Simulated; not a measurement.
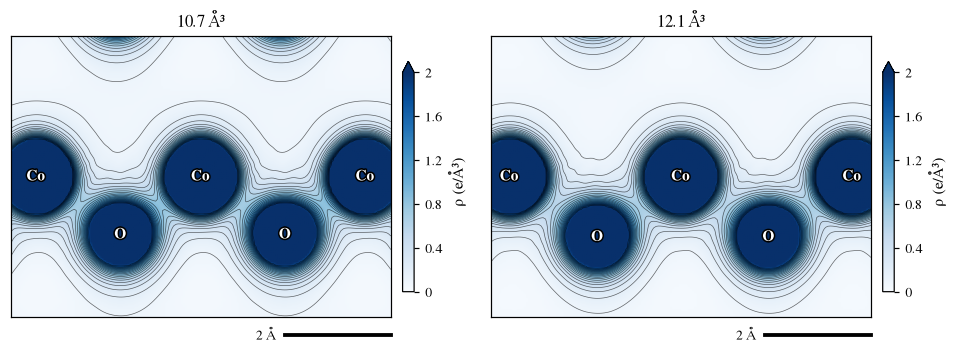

CoO. The valence charge density (pseudo) of cells scaled evenly to different volumes (given per atom above each panel), on the (011̄) plane of each (indices in the axes of the cell below), at one length scale and on one colour scale.

A structure from a database of computed crystals, not necessarily the ambient phase; spin-polarised.

All numbers below come from an electronic-structure code, Kohn-Sham DFT of a periodic cell, PBEsol, built-in PAW.

The density is the valence pseudo-density of a PAW calculation; it isn't the true density close to the nuclei.

The largest cell:

```
Co O
1.0
     1.63364    0.94318    2.61681
    -1.63364    0.94318    2.61681
     0.00000   -1.88637    2.61681
Co O
1 1
Direct
  0.99898 0.99898 0.99898
  0.75102 0.75102 0.75102
```

| volume (Å³/atom) | Co–O contact in the plane (Å) | ρ at its midpoint (e/Å³) | pressure (GPa) | largest moment (μB) | 
| --- | --- | --- | --- | --- |
| 10.73 | 1.870 | 0.820 | −2.0 | 1.92 | 
| 11.18 | 1.896 | ? | ? | ? | 
| 12.10 | 1.947 | 0.677 | −13.7 | 2.35 | 

**What values belong in the row with question marks?**

Over the known rows ln ρ falls by 2.49 per Å of Co–O distance (the line through the two), which gives 0.769 e/Å³ at 1.896 Å; the calculation gives 0.767 e/Å³. For the pressure, a straight line in volume between the neighbouring rows gives −5.8 GPa; the calculation gives −5.9. For the largest moment, a straight line in volume between the neighbouring rows gives 2.06 μB; the calculation gives 2.15.

Timing: 3 timed runs behind this (PBEsol single point; inputs of 2 atoms) took 15 to 17 s of wall time each, on one thread of Intel Xeon at 2.3 GHz. Launch command: `dft run input.yaml --threads 1 --pin off --max-ram 3584MiB --backend cpu --events-out ev --progress --plain --runs-dir out`. The hosts were shared, and the program was a development build.
